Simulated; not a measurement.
# Band-structure calculation, with input and output: SiO₂

- system: SiO₂ (I-42d, 6 atoms in the cell)
- method: DFT, PBE, PAW with the program's default frozen-core files, scalar-relativistic, no spin polarisation

The structure derives from an entry of the Crystallography Open Database. It belongs to a series of runs on one base structure; here: PAW files in place of LAPW. Figures and captions count atoms from 1; the log counts them from 0 in places.

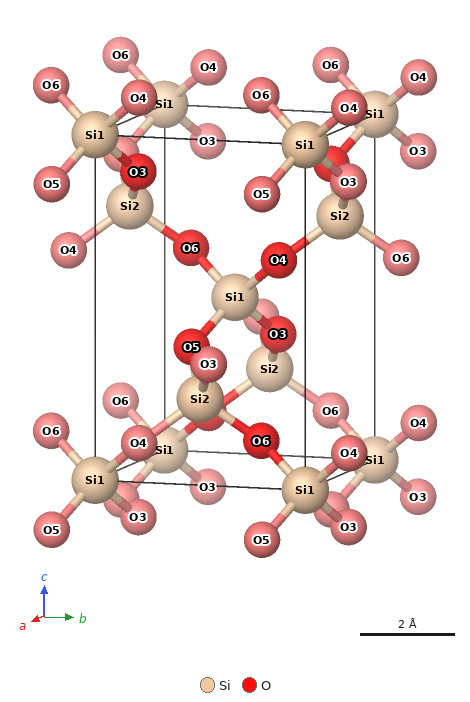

*The structure as given in the input (ball-and-stick view of the cell 2 times as large as that of the calculation, set on its symmetry axes, seen slightly off an axis; neighbours outside the cell are drawn fainter; atoms are numbered from 1 in the order of the input).*

Near neighbours in the crystal (not all of them lie inside the picture): Si has 4 O at 1.62 Å; O has 2 Si at 1.62 Å.

Results in brief:

- outcome: converged
- space group (tolerance 0.01 Å): I-42d (122)
- electrons treated: 32
- free energy: −3548.1245 eV
- Fermi energy: 4.235 eV
- gap on the k-point mesh: 6.04 eV
- pressure: 3.52 GPa
- field gradient V_zz (10²¹ V/m²): Si −0.61, Si −0.61, O 8.92, O 8.92, O 8.92, O 8.92
- largest force (length of the vector): 0.131 eV/Å
- hardware: 2 threads of Arm Neoverse V1, 24 GiB of memory available, shared host
- wall time: 39 s (CPU time 77 s)
- peak memory: 0.41 GiB

Input file:
```yaml
crystal:
  lattice:
    - [-2.37405, 2.37405, 3.744]
    - [2.37405, -2.37405, 3.744]
    - [2.37405, 2.37405, -3.744]
  atoms:
    - { symbol: Si, position: [0.0, 0.0, 0.0] }
    - { symbol: Si, position: [0.75, 0.25, 0.5] }
    - { symbol: O, position: [0.99838, 0.625, 0.87338] }
    - { symbol: O, position: [0.375, 0.24838, 0.37338] }
    - { symbol: O, position: [0.75162, 0.125, 0.12662] }
    - { symbol: O, position: [0.875, 0.00162, 0.62662] }
kpoints:
  mp_grid: { grid: [7, 7, 7] }
  band_path:
    path:
      - [0.0, 0.0, 0.0]
      - [0.0, 0.0, 0.5]
      - [0.25, 0.25, 0.25]
      - [0.0, 0.5, 0.0]
      - [0.0, 0.0, 0.0]
      - [0.5, 0.5, -0.5]
      - [0.350518975, 0.649481025, -0.350518975]
      - [-0.350518975, 0.350518975, 0.350518975]
      - [0.0, 0.0, 0.0]
    npoints: 14
scf:
  occupations: { method: fermi_dirac, width: 0.03 }
hamiltonian:
  xc: pbe
  pseudopotentials: { kind: paw }
output:
  forces: true
  stress: true
  eigenvalues: true
  efg: { contact_densities: true }
  populations: true
  bader: true
  dos: { projected: true, de: 0.2, e_range: [-14, 8] }
  write_density: true
  write_potential: true
  elf: true
  volumetric_format: npy
```

Command:
```bash
dft run input.yaml --threads 2 --pin off --max-ram 6144MiB --backend cpu --events-out ev --progress --plain --runs-dir out
```

What the program printed:
```
Engine: dft, aarch64-unknown-linux-gnu
Pseudopotentials: kind: paw
Pseudopotential: Si, paw, valence charge 4, recommended cutoff 420 eV (normal), Si.paw
Pseudopotential: O, paw, valence charge 6, recommended cutoff 420 eV (normal), O.paw
Functional definition: PBE
  parameter kappa = 0.804
  parameter beta = 0.06672455060314922
  exchange = pbe_x(kappa = kappa, mu = beta*pi^2/3)
  correlation = pbe_c(beta = beta)
Crystal: 6 atoms, lattice volume = 84.406 Å³
Basis set: ecut = 420 eV, 1637 PW (Γ), exchange–correlation on 72×72×72 points (8 copies of the dense FFT grid, shifted against one another)
Bands: 22, of which v1, the nominal top of the filled ones, is band 16 counted from 1 (15 counted from 0)
Symmetry: 8 space group operations
Space group: I-42d (ITA 122), of the structure as read, at distance tolerance 4.4e-5 Å
k-points: 40 of 343 (time reversal used)
Non-local potential: Si, projectors of the file, l = 0: 2, l = 1: 2, l = 2: 2
Non-local potential: O, projectors of the file, l = 0: 2, l = 1: 2, l = 2: 1
PAW form: soft (Blöchl's): semilocal exchange-correlation on the pseudo side does not see the compensation charge
PAW one-centre angular grid: Si, 110 points (default); XC on 64 Gauss nodes
PAW one-centre angular grid: O, 110 points (default); XC on 64 Gauss nodes
Initial density: superposition of atomic densities (neutral atoms: chi_scale 0, normalization atom), corrected by the library's trained network
Initial wavefunctions: pseudopotential atomic-orbital guess
Functional: x = pbe(κ = 0.804, μ = 0.2195149727645171), c = pbe(β = 0.06672455060314922)
SCF iter   1: F=—  HF=-3548.121424 eV  |F-HF|=—  |Δ(HF+E_count)|=         —  Δρ=9.99e-4  dr2=2.22e-4  ethr=1.77e-3  ⟨swp⟩=6.9  Hψ=5200  notcnv=0  defer=1
preconditioner: auto → none  [insulator: Δε(μ)=6.044 eV  Ē_g=16.703 eV  σ=0.030 eV  W_gap=1.00  n_scr=14 (ndim 8)  ℏωp=22.9 eV  f_vac=0.207  D(μ)=0.00/eV (n_scr^D=0)  ε∞_Penn≈2.9]
SCF iter   2: F=—  HF=-3548.124040 eV  |F-HF|=—  |Δ(HF+E_count)|=   2.62e-3  Δρ=5.72e-4  dr2=8.95e-5  ethr=6.94e-7  ⟨swp⟩=3.0  Hψ=2273  notcnv=0  defer=67
SCF iter   3: F=—  HF=-3548.124434 eV  |F-HF|=—  |Δ(HF+E_count)|=   3.94e-4  Δρ=2.31e-4  dr2=1.60e-5  ethr=2.80e-7  ⟨swp⟩=2.0  Hψ=1284  notcnv=0  defer=67
SCF iter   4: F=—  HF=-3548.124520 eV  |F-HF|=—  |Δ(HF+E_count)|=   8.56e-5  Δρ=7.15e-5  dr2=2.62e-6  ethr=5.00e-8  ⟨swp⟩=2.0  Hψ=1444  notcnv=0  defer=67
SCF iter   5: F=—  HF=-3548.124519 eV  |F-HF|=—  |Δ(HF+E_count)|=   5.69e-7  Δρ=2.59e-5  dr2=2.47e-7  ethr=8.18e-9  ⟨swp⟩=2.0  Hψ=1284  notcnv=0  defer=67
SCF iter   6: F=-3548.124519 eV  HF=-3548.124519 eV  |F-HF|=3.05e-9  |Δ(HF+E_count)|=   2.22e-8  Δρ=2.50e-6  dr2=1.95e-9  ethr=3.13e-10  ⟨swp⟩=13.8  Hψ=6553  notcnv=0
SCF 1 converged in 6 iterations: F = -3548.124519 eV  dr2 = 1.95e-9
  greatest PAW one-centre occupation: 0.863 electrons in one spin orbital (limit 2), on the O atom at site 4 (counted from 0), in its partial waves of l = 0
NSCF: frozen V_eff on 113 k-points
SCF converged after 6 iterations
Free energy (F): -3548.124519 eV
Harris-Foulkes:  -3548.124519 eV  (|F-HF|=3.05e-9)
Internal energy: -3548.124519 eV  (E = F + TS)
E sigma→0 (E₀):  -3548.124519 eV
Fermi energy:    4.234963 eV
--- Per-component energies (eV) ---
  E_band       = -171.150524
  E_kinetic    = 804.758510
  E_local      = -2198.285731  (includes V_loc(G=0)·N_el)
  E_nonlocal   = 240.436760
  E_hartree    = 804.618003
  E_xc         = -408.700429
  E_vxc        = -474.377802  (∫ρ·V_xc dr)
  E_paw        = -1662.261745  (= ΣΔE_a)
  E_vpaw       = -152.928215  (= ΣTr[D̂ρ^β])
  E_aug_tail   = 0.010394  (compensation charges beyond the density's cutoff)
  E_ewald      = -1128.700283
  E_smearing   = -0.000000  (= −TS)
  E_closure    = -0.000000  (closes the sum)
  Σ components = -3548.124519   (vs F -3548.124519, Δ=0.00e0)
--- Forces (eV/Å), atoms counted from 1 ---
  atom   1  Si     0.00000000    -0.00000000     0.00000000
  atom   2  Si    -0.00000000     0.00000000     0.00000000
  atom   3  O     -0.00000000     0.13070940     0.00000000
  atom   4  O      0.13070940    -0.00000000     0.00000000
  atom   5  O     -0.00000000    -0.13070940     0.00000000
  atom   6  O     -0.13070940     0.00000000     0.00000000
  max |Σ_I F_I| component: 2.78e-17 eV/Å
--- Stress (GPa, compression-positive) ---
        4.177906       0.000000      -0.000000
       -0.000000       4.177906       0.000000
        0.000000       0.000000       2.218732
  P = ⅓ Tr σ = 3.5248 GPa (35.248 kbar)
--- PAW observables at the nuclei: V_zz in 10²¹ V/m², potentials from the cell's mean, atoms counted from 1 ---
  atom   1  Si V_zz =    -0.612542   η = 0.0000   by run symmetry: allowed
            electrostatic potential = -1353.838234 V   contact ρ = 12801.619078 e/Å³
  atom   2  Si V_zz =    -0.612542   η = 0.0000   by run symmetry: allowed
            electrostatic potential = -1353.838234 V   contact ρ = 12801.619078 e/Å³
  atom   3  O  V_zz =    +8.921011   η = 0.3238   by run symmetry: allowed
            electrostatic potential = -618.144490 V   contact ρ = 2153.965835 e/Å³
  atom   4  O  V_zz =    +8.921011   η = 0.3238   by run symmetry: allowed
            electrostatic potential = -618.144490 V   contact ρ = 2153.965835 e/Å³
  atom   5  O  V_zz =    +8.921011   η = 0.3238   by run symmetry: allowed
            electrostatic potential = -618.144490 V   contact ρ = 2153.965835 e/Å³
  atom   6  O  V_zz =    +8.921011   η = 0.3238   by run symmetry: allowed
            electrostatic potential = -618.144490 V   contact ρ = 2153.965835 e/Å³
--- Band table (eV; the first three rows and the last of 40) ---
  k-point 0: bands = ["-17.9111", "-15.7963", "-15.7780", "-15.7780", "-7.5967", "-4.0694", "-4.0694", "-3.8009", "-1.2810", "-0.8263", "-0.1703", "-0.1703", "-0.1365", "0.1218", "1.1684", "1.1684", "7.2118", "9.9085", "12.5238", "12.5238", "12.6118", "12.9290"]
  k-point 1: bands = ["-17.8222", "-15.9122", "-15.8041", "-15.7910", "-7.4073", "-4.2788", "-3.9725", "-3.6691", "-1.3593", "-0.7436", "-0.4739", "-0.2266", "-0.1567", "0.2646", "1.1302", "1.1346", "7.6885", "10.2248", "11.7944", "12.3516", "12.6807", "12.8191"]
  k-point 2: bands = ["-17.5668", "-16.2590", "-15.8274", "-15.8198", "-6.8924", "-4.7442", "-3.7254", "-3.4813", "-1.5231", "-0.9481", "-0.6162", "-0.4911", "-0.0359", "0.4635", "1.0439", "1.0466", "8.8410", "10.9684", "11.2451", "11.8073", "12.5791", "12.9275"]
  k-point 39: bands = ["-17.0350", "-16.9408", "-15.8227", "-15.8086", "-5.6893", "-5.4728", "-3.5213", "-3.4534", "-1.3926", "-1.1247", "-0.8786", "-0.4492", "-0.3403", "-0.1626", "1.0000", "1.0568", "10.2844", "10.3825", "10.7650", "10.9692", "13.1436", "13.2790"]
--- Löwdin populations: 6 sites ---
  site symbol       q [e]
     0     Si      2.1984
     1     Si      2.1984
     2      O      6.7892
     3      O      6.7892
     4      O      6.7892
     5      O      6.7892
  spilling = 0.013951 (of n_electrons = 32.000000)
--- Bader charges: 6 sites ---
  site symbol  charge [e]  shift [e]
     0     Si      3.2933     0.0108
     1     Si      3.2933     0.0108
     2      O     -1.6466     0.0054
     3      O     -1.6466     0.0054
     4      O     -1.6466     0.0054
     5      O     -1.6467     0.0054
  estimated error of the sums over rays = 4.4e-4 e
```

File bader_charges.tsv:
```
# site	symbol	x_ang	y_ang	z_ang	partial_charge_e	electrons	volume_ang3	relative_density_drop	shared_charge_e	partial_wave_shift_e
# quadrature_error_electrons = 4.4e-4
0	Si	0.0000	0.0000	0.0000	3.29326	10.70674	2.92	-	3.29326	0.01081
1	Si	0.0000	2.3740	1.8720	3.29326	10.70674	2.92	-	3.29326	0.01081
2	O	1.1870	2.9599	2.8080	-1.64661	9.64661	18.84	-	-1.64661	0.00540
3	O	0.5858	1.1870	0.9360	-1.64662	9.64662	18.84	-	-1.64662	0.00540
4	O	-1.1870	1.7882	2.8080	-1.64663	9.64663	18.84	-	-1.64663	0.00541
5	O	-0.5858	3.5611	0.9360	-1.64665	9.64665	18.84	-	-1.64665	0.00541
```

File populations.tsv:
```
# site	symbol	l	j	q
# orbitals = lowdin
# n_electrons = 32.000000
# spilling = 0.013951
0	Si	0_3S	-	0.693704
0	Si	1_3P	-	1.504674
1	Si	0_3S	-	0.693704
1	Si	1_3P	-	1.504674
2	O	0_2S	-	1.609226
2	O	1_2P	-	5.179974
3	O	0_2S	-	1.609226
3	O	1_2P	-	5.179974
4	O	0_2S	-	1.609226
4	O	1_2P	-	5.179974
5	O	0_2S	-	1.609226
5	O	1_2P	-	5.179974
```

File rho_z.tsv:
```
# z_ang	rho[e/angstrom^3]
# format = dft-planar-average/11
# lattice	-2.374050000	2.374050000	3.744000000
# lattice	2.374050000	-2.374050000	3.744000000
# lattice	2.374050000	2.374050000	-3.744000000
# sites	6
# site	14	0.000000000	0.000000000	0.000000000
# site	14	0.000000000	2.374050000	1.872000000
# site	8	1.187025000	2.959870578	2.808000000
# site	8	0.585820578	1.187025000	0.936000000
# site	8	-1.187025000	1.788229422	2.808000000
# site	8	-0.585820578	3.561075000	0.936000000
0.000000	3.478459e-1
0.139691	3.536766e-1
0.279383	3.681146e-1
0.419074	3.842309e-1
0.558766	3.955738e-1
0.698457	3.988138e-1
0.838149	3.939897e-1
0.977840	3.840992e-1
1.117532	3.744301e-1
1.257223	3.704211e-1
1.396915	3.744301e-1
1.536606	3.840992e-1
1.676298	3.939897e-1
1.815989	3.988138e-1
1.955681	3.955738e-1
2.095372	3.842309e-1
2.235063	3.681146e-1
2.374755	3.536766e-1
2.514446	3.478459e-1
2.654138	3.536766e-1
2.793829	3.681146e-1
2.933521	3.842309e-1
3.073212	3.955738e-1
3.212904	3.988138e-1
3.352595	3.939897e-1
3.492287	3.840992e-1
3.631978	3.744301e-1
3.771670	3.704211e-1
3.911361	3.744301e-1
4.051053	3.840992e-1
4.190744	3.939897e-1
4.330435	3.988138e-1
4.470127	3.955738e-1
4.609818	3.842309e-1
4.749510	3.681146e-1
4.889201	3.536766e-1
```

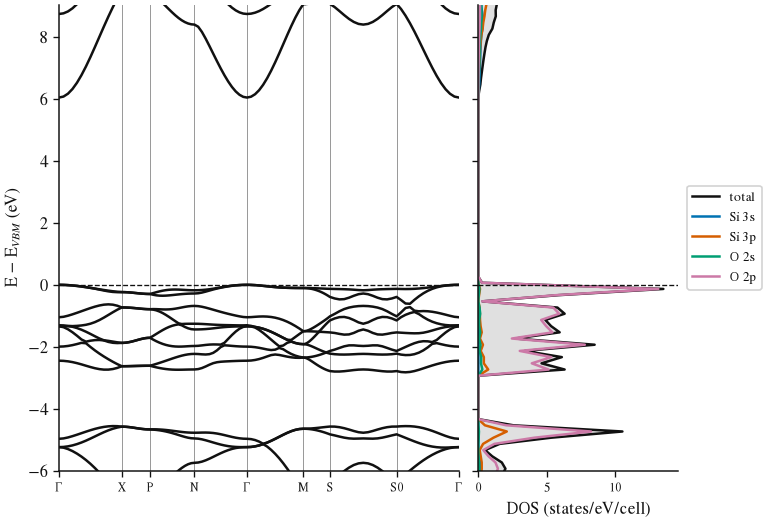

*Band structure along Γ–X–P–N–Γ–M–S–S0–Γ and density of states (projected on Löwdin-orthogonalised atomic shells), with energies from the valence-band top.*

There is a gap of 6.04 eV on this path, direct, at Γ.

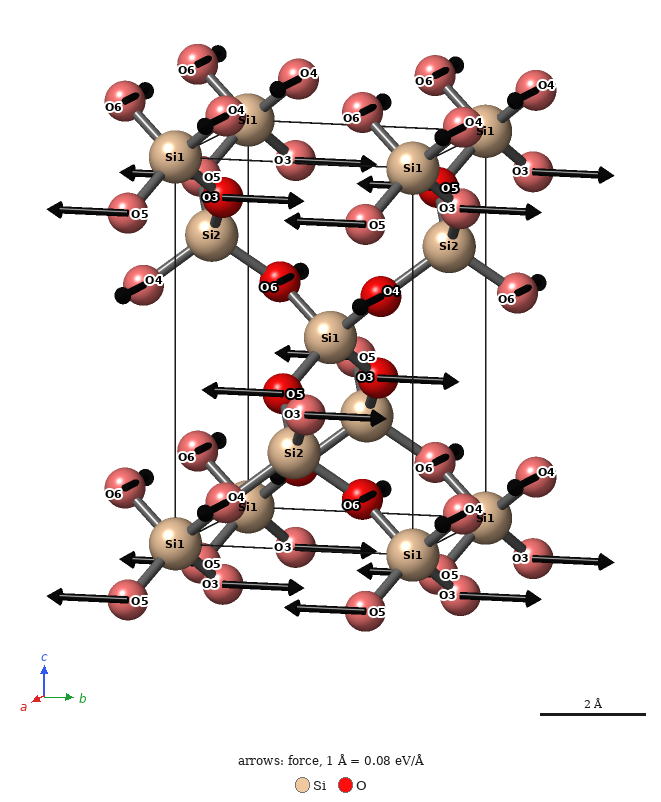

*Forces on the atoms as black arrows (ball-and-stick view of the cell 2 times as large as that of the calculation, set on its symmetry axes, seen slightly off an axis; neighbours outside the cell are drawn fainter; atoms are numbered from 1 in the order of the input).*

The largest act on all 4 O atoms (0.13 eV/Å). The geometry is not a stationary point of this energy.

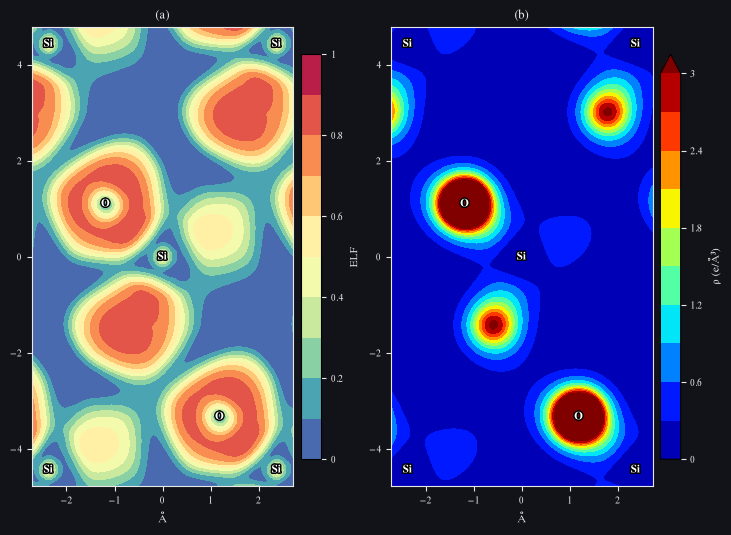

*(a) ELF; (b) valence charge density (pseudo) on the (011) plane of the conventional cell.*

Away from the nuclei the density in this plane falls to 0.006 e/Å³ at its lowest. The plotted fields are those of the smooth pseudo-waves, so they aren't physical inside the PAW spheres.
